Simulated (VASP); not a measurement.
Mg3Sb2: geometry relaxation (part 2 of 2)

Continued. System: Mg3Sb2 (P-3m1, 5 atoms in the cell). Method: Kohn-Sham DFT of a periodic cell, r2SCAN, VASP PAW PBE potentials, recommended, no spin polarisation (VASP 6.6.1); cutoff 600 eV, 9×9×5 k-mesh, Gaussian smearing of 0.03 eV. The structure derives from an entry of the Crystallography Open Database.

Geometry of the input (Å; fractional positions):
```
4.5820  0.0000  0.0000
-2.2910  3.9681  0.0000
0.0000  0.0000  7.2440
Mg 0.3333  0.6667  0.6300
Mg 0.6667  0.3333  0.3700
Mg 0.0000  0.0000  0.0000
Sb 0.3333  0.6667  0.2350
Sb 0.6667  0.3333  0.7650
```

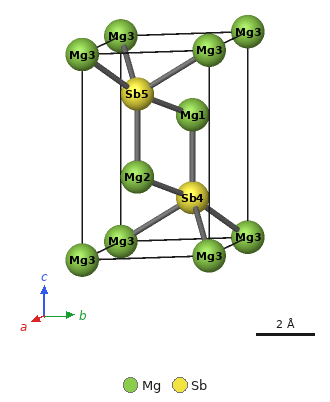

The geometry at step 3 of the log (ball-and-stick view of the cell of the calculation, seen slightly off an axis; atoms are numbered from 1 in the order of the input).

Parts of OUTCAR, continued
```
 -----------------------------------------------------------------------------------
     -0.00000      2.64542      4.56372         0.000000      0.000000      0.174348
      2.29100      1.32271      2.68028        -0.000000     -0.000000     -0.174348
      0.00000      0.00000      0.00000         0.000000      0.000000      0.000000
     -0.00000      2.64542      1.70234         0.000000     -0.000000     -0.355891
      2.29100      1.32271      5.54166         0.000000      0.000000      0.355891
 -----------------------------------------------------------------------------------
    total drift:                                0.000000     -0.000000     -0.000000

  FREE ENERGIE OF THE ION-ELECTRON SYSTEM (eV)
  ---------------------------------------------------
  free  energy   TOTEN  =       -66.2402914279 eV

  energy  without entropy=      -66.2402914279  energy(sigma->0) =      -66.24029143

--------------------------------------- Ionic step        2  -------------------------------------------

 number of electron      15.9999999 magnetization

------------------------ aborting loop because EDIFF is reached ----------------------------------------

  FORCE on cell =-STRESS in cart. coord.  units (eV):
  Direction    XX          YY          ZZ          XY          YZ          ZX
  --------------------------------------------------------------------------------------
  -------------------------------------------------------------------------------------
  Total       -0.1259655     -0.1259655     -0.0596817      0.0000000      0.0000000      0.0000000
  in kB       -1.5314468     -1.5314468     -0.7255911      0.0000000      0.0000000      0.0000000
  external PRESSURE =      -1.2628282 kB  Pullay stress =       0.0000000 kB

 VOLUME and BASIS-vectors are now :
 -----------------------------------------------------------------------------
  energy-cutoff  :      600.00
  volume of cell :      131.78
      direct lattice vectors                 reciprocal lattice vectors
     4.571060457  0.000000000  0.000000000     0.218767616  0.126305542  0.000000000
    -2.285530229  3.958654478 -0.000000000     0.000000000  0.252611084  0.000000000
     0.000000000  0.000000000  7.282753496    -0.000000000  0.000000000  0.137310703

 POSITION                                       TOTAL-FORCE (eV/Angst)
 -----------------------------------------------------------------------------------
     -0.00000      2.63910      4.59659        -0.000000      0.000000      0.084489
      2.28553      1.31955      2.68616         0.000000      0.000000     -0.084489
      0.00000      0.00000      0.00000         0.000000      0.000000      0.000000
     -0.00000      2.63910      1.69419         0.000000     -0.000000     -0.198739
      2.28553      1.31955      5.58857         0.000000      0.000000      0.198739
 -----------------------------------------------------------------------------------
    total drift:                               -0.000000     -0.000000      0.000000

  FREE ENERGIE OF THE ION-ELECTRON SYSTEM (eV)
  ---------------------------------------------------
  free  energy   TOTEN  =       -66.2541063495 eV

  energy  without entropy=      -66.2541063495  energy(sigma->0) =      -66.25410635

--------------------------------------- Ionic step        3  -------------------------------------------

 number of electron      16.0000000 magnetization

------------------------ aborting loop because EDIFF is reached ----------------------------------------

  FORCE on cell =-STRESS in cart. coord.  units (eV):
  Direction    XX          YY          ZZ          XY          YZ          ZX
  --------------------------------------------------------------------------------------
  -------------------------------------------------------------------------------------
  Total       -0.0225939     -0.0225939     -0.5374688      0.0000000      0.0000000      0.0000000
  in kB       -0.2745639     -0.2745639     -6.5313817      0.0000000      0.0000000      0.0000000
  external PRESSURE =      -2.3601698 kB  Pullay stress =       0.0000000 kB

 VOLUME and BASIS-vectors are now :
 -----------------------------------------------------------------------------
  energy-cutoff  :      600.00
  volume of cell :      131.84
      direct lattice vectors                 reciprocal lattice vectors
     4.561389871  0.000000000  0.000000000     0.219231425  0.126573322  0.000000000
    -2.280694935  3.950279504 -0.000000000     0.000000000  0.253146644  0.000000000
     0.000000000  0.000000000  7.317011696    -0.000000000  0.000000000  0.136667815

 POSITION                                       TOTAL-FORCE (eV/Angst)
 -----------------------------------------------------------------------------------
     -0.00000      2.63352      4.62568         0.000000      0.000000      0.017869
      2.28069      1.31676      2.69133         0.000000     -0.000000     -0.017869
      0.00000      0.00000      7.31701        -0.000000      0.000000     -0.000000
     -0.00000      2.63352      1.68691         0.000000     -0.000000     -0.075317
      2.28069      1.31676      5.63011        -0.000000      0.000000      0.075317
 -----------------------------------------------------------------------------------
    total drift:                               -0.000000      0.000000      0.000000

  FREE ENERGIE OF THE ION-ELECTRON SYSTEM (eV)
  ---------------------------------------------------
  free  energy   TOTEN  =       -66.2578805379 eV

  energy  without entropy=      -66.2578805379  energy(sigma->0) =      -66.25788054

--------------------------------------- Ionic step        4  -------------------------------------------

 number of electron      16.0000000 magnetization

------------------------ aborting loop because EDIFF is reached ----------------------------------------

  FORCE on cell =-STRESS in cart. coord.  units (eV):
  Direction    XX          YY          ZZ          XY          YZ          ZX
  --------------------------------------------------------------------------------------
  -------------------------------------------------------------------------------------
  Total        0.1212720      0.1212720     -0.1965800     -0.0000000      0.0000000      0.0000000
  in kB        1.4833439      1.4833439     -2.4044766     -0.0000000      0.0000000      0.0000000
  external PRESSURE =       0.1874038 kB  Pullay stress =       0.0000000 kB

 VOLUME and BASIS-vectors are now :
 -----------------------------------------------------------------------------
  energy-cutoff  :      600.00
  volume of cell :      130.99
      direct lattice vectors                 reciprocal lattice vectors
     4.558057928  0.000000000  0.000000000     0.219391683  0.126665847 -0.000000000
    -2.279028964  3.947393957 -0.000000000     0.000000000  0.253331694 -0.000000000
     0.000000000  0.000000000  7.280128865    -0.000000000  0.000000000  0.137360206

 POSITION                                       TOTAL-FORCE (eV/Angst)
 -----------------------------------------------------------------------------------
     -0.00000      2.63160      4.60504         0.000000      0.000000      0.011366
      2.27903      1.31580      2.67509        -0.000000     -0.000000     -0.011366
      0.00000      0.00000      0.00000        -0.000000      0.000000      0.000000
     -0.00000      2.63160      1.67076        -0.000000     -0.000000     -0.046825
      2.27903      1.31580      5.60937         0.000000      0.000000      0.046825
 -----------------------------------------------------------------------------------
    total drift:                               -0.000000      0.000000     -0.000000

  FREE ENERGIE OF THE ION-ELECTRON SYSTEM (eV)
  ---------------------------------------------------
  free  energy   TOTEN  =       -66.2606849696 eV

  energy  without entropy=      -66.2606849696  energy(sigma->0) =      -66.26068497

--------------------------------------- Ionic step        5  -------------------------------------------

 number of electron      16.0000000 magnetization

------------------------ aborting loop because EDIFF is reached ----------------------------------------

  FORCE on cell =-STRESS in cart. coord.  units (eV):
  Direction    XX          YY          ZZ          XY          YZ          ZX
  --------------------------------------------------------------------------------------
  -------------------------------------------------------------------------------------
  Total        0.2145985      0.2145985      0.0242626      0.0000000     -0.0000000      0.0000000
  in kB        2.6358626      2.6358626      0.2980115      0.0000000     -0.0000000      0.0000000
  external PRESSURE =       1.8565789 kB  Pullay stress =       0.0000000 kB

 VOLUME and BASIS-vectors are now :
 -----------------------------------------------------------------------------
  energy-cutoff  :      600.00
  volume of cell :      130.44
      direct lattice vectors                 reciprocal lattice vectors
     4.555927941  0.000000000  0.000000000     0.219494253  0.126725066 -0.000000000
    -2.277963971  3.945549335 -0.000000000     0.000000000  0.253450132 -0.000000000
     0.000000000  0.000000000  7.256551051    -0.000000000  0.000000000  0.137806513

 POSITION                                       TOTAL-FORCE (eV/Angst)
 -----------------------------------------------------------------------------------
     -0.00000      2.63037      4.59183         0.000000      0.000000      0.007297
      2.27796      1.31518      2.66472        -0.000000     -0.000000     -0.007297
      0.00000      0.00000      7.25655        -0.000000      0.000000      0.000000
     -0.00000      2.63037      1.66045        -0.000000     -0.000000     -0.026909
      2.27796      1.31518      5.59610         0.000000      0.000000      0.026909
 -----------------------------------------------------------------------------------
    total drift:                                0.000000     -0.000000     -0.000000

  FREE ENERGIE OF THE ION-ELECTRON SYSTEM (eV)
  ---------------------------------------------------
  free  energy   TOTEN  =       -66.2611994242 eV

  energy  without entropy=      -66.2611994242  energy(sigma->0) =      -66.26119942

--------------------------------------- Ionic step        6  -------------------------------------------

 number of electron      16.0000000 magnetization

 Free energy of the ion-electron system (eV)
  ---------------------------------------------------
  ext. energy  EPLUGINS =         0.00000000
  ---------------------------------------------------
  free energy    TOTEN  =       -66.26169896 eV

  energy without entropy =      -66.26169896  energy(sigma->0) =      -66.26169896

 E-fermi :   4.4899     XC(G=0):  -9.1794     alpha+bet : -9.3869

 val. band max:        4.3486792281   @ k =   0.0000   0.0000   0.0000
 cond. band min:       4.9161406246   @ k =   0.3333   0.3333   0.0000
 fundamental gap:      0.5674613965
 Fermi energy:         4.4898703629

 k-point     1 :       0.0000    0.0000    0.0000
  band No.  band energies     occupation
      1      -6.3365      2.00000
      2      -5.0285      2.00000
      3      -0.6910      2.00000
      4       3.2068      2.00000
      5       3.2068      2.00000
      6       3.9436      2.00000
      7       3.9436      2.00000
      8       4.3487      2.00000
      9       6.1325      0.00000
     10       6.1389      0.00000
     11       7.7790      0.00000
     12       7.7790      0.00000

 k-point     2 :       0.1111    0.0000    0.0000
  band No.  band energies     occupation
      1      -6.2465      2.00000
      2      -4.9745      2.00000
      3      -0.5800      2.00000
      4       2.4578      2.00000
      5       2.9656      2.00000
      6       3.2634      2.00000
      7       3.9351      2.00000
      8       4.2325      2.00000
      9       6.6381      0.00000
     10       6.7756      0.00000
     11       7.4476      0.00000
     12       7.9720      0.00000

 k-point     3 :       0.2222    0.0000    0.0000
  band No.  band energies     occupation
      1      -5.9890      2.00000
      2      -4.8390      2.00000
      3      -0.2554      2.00000
      4       1.2338      2.00000
      5       2.1547      2.00000
      6       2.5387      2.00000
      7       3.7818      2.00000
      8       3.8203      2.00000
      9       6.0814      0.00000
     10       7.1929      0.00000
     11       7.6250      0.00000
     12       8.0308      0.00000

 k-point     4 :       0.3333    0.0000    0.0000
  band No.  band energies     occupation
      1      -5.6120      2.00000
      2      -4.7100      2.00000
      3       0.1227      2.00000
      4       0.3676      2.00000
      5       1.1790      2.00000
      6       2.1848      2.00000
      7       3.0938      2.00000
      8       3.5632      2.00000
      9       5.4833      0.00000
     10       6.9267      0.00000
     11       7.1653      0.00000
     12       7.7187      0.00000

 k-point     5 :       0.4444    0.0000    0.0000
  band No.  band energies     occupation
      1      -5.2463      2.00000
      2      -4.7052      2.00000
      3      -0.3408      2.00000
      4       0.5780      2.00000
      5       0.8847      2.00000
      6       1.9931      2.00000
      7       2.3184      2.00000
      8       3.4223      2.00000
      9       5.1858      0.00000
     10       6.7873      0.00000
     11       6.8723      0.00000
     12       7.5289      0.00000

 [... the levels of 18 k-points are left out ...]

 k-point    24 :      -0.1111    0.3333    0.2000
  band No.  band energies     occupation
      1      -5.6779      2.00000
      2      -4.8640      2.00000
      3       0.0332      2.00000
      4       1.0584      2.00000
      5       1.3055      2.00000
      6       2.1581      2.00000
      7       3.0164      2.00000
      8       3.5614      2.00000
      9       5.9373      0.00000
     10       7.1027      0.00000
     11       7.5234      0.00000
     12       8.1863      0.00000

 [... further k-points ...]

------------------------ aborting loop because EDIFF is reached ----------------------------------------

  FORCE on cell =-STRESS in cart. coord.  units (eV):
  Direction    XX          YY          ZZ          XY          YZ          ZX
  --------------------------------------------------------------------------------------
  -------------------------------------------------------------------------------------
  Total       -0.0347634     -0.0347634     -0.0011706      0.0000000      0.0000000      0.0000000
  in kB       -0.4254266     -0.4254266     -0.0143255      0.0000000      0.0000000      0.0000000
  external PRESSURE =      -0.2883929 kB  Pullay stress =       0.0000000 kB

 VOLUME and BASIS-vectors are now :
 -----------------------------------------------------------------------------
  energy-cutoff  :      600.00
  volume of cell :      130.92
      direct lattice vectors                 reciprocal lattice vectors
     4.567357882  0.000000000  0.000000000     0.218944962  0.126407933 -0.000000000
    -2.283678941  3.955447954 -0.000000000     0.000000000  0.252815866 -0.000000000
     0.000000000  0.000000000  7.246819740    -0.000000000  0.000000000  0.137991565

 POSITION                                       TOTAL-FORCE (eV/Angst)
 -----------------------------------------------------------------------------------
     -0.00000      2.63697      4.58702         0.000000      0.000000      0.009919
      2.28368      1.31848      2.65980        -0.000000     -0.000000     -0.009919
      0.00000      0.00000      0.00000         0.000000      0.000000     -0.000000
     -0.00000      2.63697      1.65399         0.000000      0.000000      0.006809
      2.28368      1.31848      5.59283        -0.000000     -0.000000     -0.006809
 -----------------------------------------------------------------------------------
    total drift:                               -0.000000      0.000000     -0.000000

  FREE ENERGIE OF THE ION-ELECTRON SYSTEM (eV)
  ---------------------------------------------------
  free  energy   TOTEN  =       -66.2616989565 eV

  energy  without entropy=      -66.2616989565  energy(sigma->0) =      -66.26169896

 reached required accuracy - stopping structural energy minimisation
```

CONTCAR
```
Mg3Sb2
   1.00000000000000
     4.5673578815636091    0.0000000000000000    0.0000000000000000
    -2.2836789407818046    3.9554479535692542   -0.0000000000000000
     0.0000000000000000    0.0000000000000000    7.2468197398617935
  Mg              Sb
     3     2
Direct
     0.3333333332999970    0.6666666667000030    0.6329701588764690
     0.6666666667000030    0.3333333332999970    0.3670298411235311
     0.0000000000000000    0.0000000000000000    0.0000000000000000
     0.3333333332999970    0.6666666667000030    0.2282365194559590
     0.6666666667000030    0.3333333332999970    0.7717634805440409

  0.00000000E+00  0.00000000E+00  0.00000000E+00
  0.00000000E+00  0.00000000E+00  0.00000000E+00
  0.00000000E+00  0.00000000E+00  0.00000000E+00
  0.00000000E+00  0.00000000E+00  0.00000000E+00
  0.00000000E+00  0.00000000E+00  0.00000000E+00
```

Trajectory as extended XYZ (Å, eV, eV/Å), 6 frames, from step=0 to step=5
```
5
Lattice="4.5820 0.0000 0.0000 -2.2910 3.9681 0.0000 0.0000 0.0000 7.2440" Properties=species:S:1:pos:R:3:forces:R:3 step=0 energy=-66.24029
Mg    0.0000    2.6454    4.5637    0.0000   0.0000   0.1743
Mg    2.2910    1.3227    2.6803    0.0000   0.0000  -0.1743
Mg    0.0000    0.0000    0.0000    0.0000   0.0000   0.0000
Sb    0.0000    2.6454    1.7023    0.0000   0.0000  -0.3559
Sb    2.2910    1.3227    5.5417    0.0000   0.0000   0.3559
5
Lattice="4.5711 0.0000 0.0000 -2.2855 3.9587 -0.0000 0.0000 0.0000 7.2828" Properties=species:S:1:pos:R:3:forces:R:3 step=1 energy=-66.25411
Mg    0.0000    2.6391    4.5966    0.0000   0.0000   0.0845
Mg    2.2855    1.3196    2.6862    0.0000   0.0000  -0.0845
Mg    0.0000    0.0000    0.0000    0.0000   0.0000   0.0000
Sb    0.0000    2.6391    1.6942    0.0000   0.0000  -0.1987
Sb    2.2855    1.3196    5.5886    0.0000   0.0000   0.1987
5
Lattice="4.5614 0.0000 0.0000 -2.2807 3.9503 -0.0000 0.0000 0.0000 7.3170" Properties=species:S:1:pos:R:3:forces:R:3 step=2 energy=-66.25788
Mg    0.0000    2.6335    4.6257    0.0000   0.0000   0.0179
Mg    2.2807    1.3168    2.6913    0.0000   0.0000  -0.0179
Mg    0.0000    0.0000    7.3170    0.0000   0.0000   0.0000
Sb    0.0000    2.6335    1.6869    0.0000   0.0000  -0.0753
Sb    2.2807    1.3168    5.6301    0.0000   0.0000   0.0753
5
Lattice="4.5581 0.0000 0.0000 -2.2790 3.9474 -0.0000 0.0000 0.0000 7.2801" Properties=species:S:1:pos:R:3:forces:R:3 step=3 energy=-66.26068
Mg    0.0000    2.6316    4.6050    0.0000   0.0000   0.0114
Mg    2.2790    1.3158    2.6751    0.0000   0.0000  -0.0114
Mg    0.0000    0.0000    0.0000    0.0000   0.0000   0.0000
Sb    0.0000    2.6316    1.6708    0.0000   0.0000  -0.0468
Sb    2.2790    1.3158    5.6094    0.0000   0.0000   0.0468
5
Lattice="4.5559 0.0000 0.0000 -2.2780 3.9455 -0.0000 0.0000 0.0000 7.2566" Properties=species:S:1:pos:R:3:forces:R:3 step=4 energy=-66.26120
Mg    0.0000    2.6304    4.5918    0.0000   0.0000   0.0073
Mg    2.2780    1.3152    2.6647    0.0000   0.0000  -0.0073
Mg    0.0000    0.0000    7.2566    0.0000   0.0000   0.0000
Sb    0.0000    2.6304    1.6605    0.0000   0.0000  -0.0269
Sb    2.2780    1.3152    5.5961    0.0000   0.0000   0.0269
5
Lattice="4.5674 0.0000 0.0000 -2.2837 3.9554 -0.0000 0.0000 0.0000 7.2468" Properties=species:S:1:pos:R:3:forces:R:3 step=5 energy=-66.26170
Mg    0.0000    2.6370    4.5870    0.0000   0.0000   0.0099
Mg    2.2837    1.3185    2.6598    0.0000   0.0000  -0.0099
Mg    0.0000    0.0000    0.0000    0.0000   0.0000   0.0000
Sb    0.0000    2.6370    1.6540    0.0000   0.0000   0.0068
Sb    2.2837    1.3185    5.5928    0.0000   0.0000  -0.0068
```

Key numbers

```json
{"quantity": "outcome", "value": "converged"}
{"quantity": "space group (tolerance 0.01 Å)", "value": "P-3m1 (164)"}
{"quantity": "electrons treated", "value": "16"}
{"quantity": "free energy", "value": "−66.2617 eV"}
{"quantity": "Fermi energy", "value": "4.490 eV"}
{"quantity": "gap on the k-point mesh", "value": "0.57 eV"}
{"quantity": "pressure", "value": "−0.03 GPa"}
{"quantity": "final volume", "value": "130.92 Å³"}
{"quantity": "largest force (length of the vector) at the end", "value": "0.010 eV/Å"}
{"quantity": "final cell", "value": "a = 4.567 Å, b = 4.567 Å, c = 7.247 Å, α = 90.00°, β = 90.00°, γ = 120.00°"}
{"quantity": "hardware", "value": "1 thread of Intel Xeon (Sapphire Rapids), 64 GiB of memory available, shared host"}
{"quantity": "wall time", "value": "17 min"}
{"quantity": "peak memory", "value": "0.42 GiB"}
```
